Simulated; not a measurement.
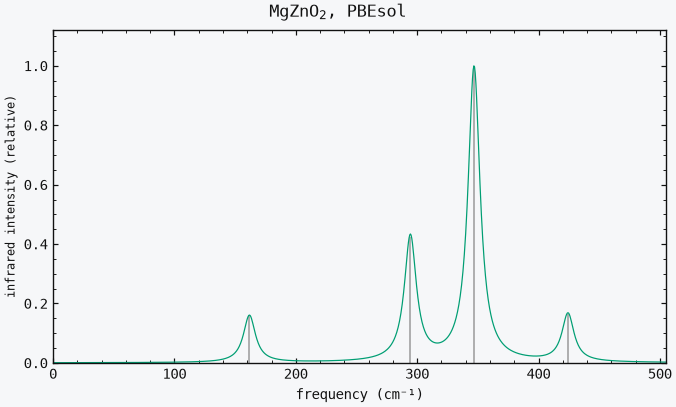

The picture above shows the infrared spectrum of the zone-centre phonons for MgZnO₂, space group R-3m (No. 166). Lines are broadened by Lorentzians of 12 cm⁻¹ full width; the spectrum is scaled to its strongest line. These are zero-field (TO) frequencies; inactive modes don't show.

The given structure:
```
Mg Zn O
1.0
     1.50287    0.86768    4.86980
    -1.50287    0.86768    4.86980
     0.00000   -1.73536    4.86980
Mg Zn O
1 1 2
Direct
  0.00000 0.00000 0.00000
  0.50000 0.50000 0.50000
  0.25208 0.25208 0.25208
  0.74792 0.74792 0.74792
```

How it was computed, with an electronic-structure code: perturbation theory at the zone centre of a relaxed insulator, optical modes (intensities summed over a level), dielectric tensors and Born charges, a negative frequency is imaginary, spin-unpolarised plane waves. Level: PBEsol.

periodic directions 3; potentials PAW; wave cutoff 420 eV; k mesh 8×8×8.

Question: Which are the strongest infrared lines?

Answer: The strongest infrared line is at 346.9 cm⁻¹, followed by 294.4 (42 % of it), 424.3 (16 % of it) and 161.8 (16 % of it).

The PBEsol phonon run behind this took 38 s of wall time on 2 threads of AMD EPYC 9R45 (Zen 5), with a peak memory of 0.92 GiB. Command: `dft run input.yaml --threads 2 --pin off --max-ram 2211MiB --backend cpu --events-out ev --progress --plain --runs-dir out`. The host was shared, so the time is rough. The program was a development build.
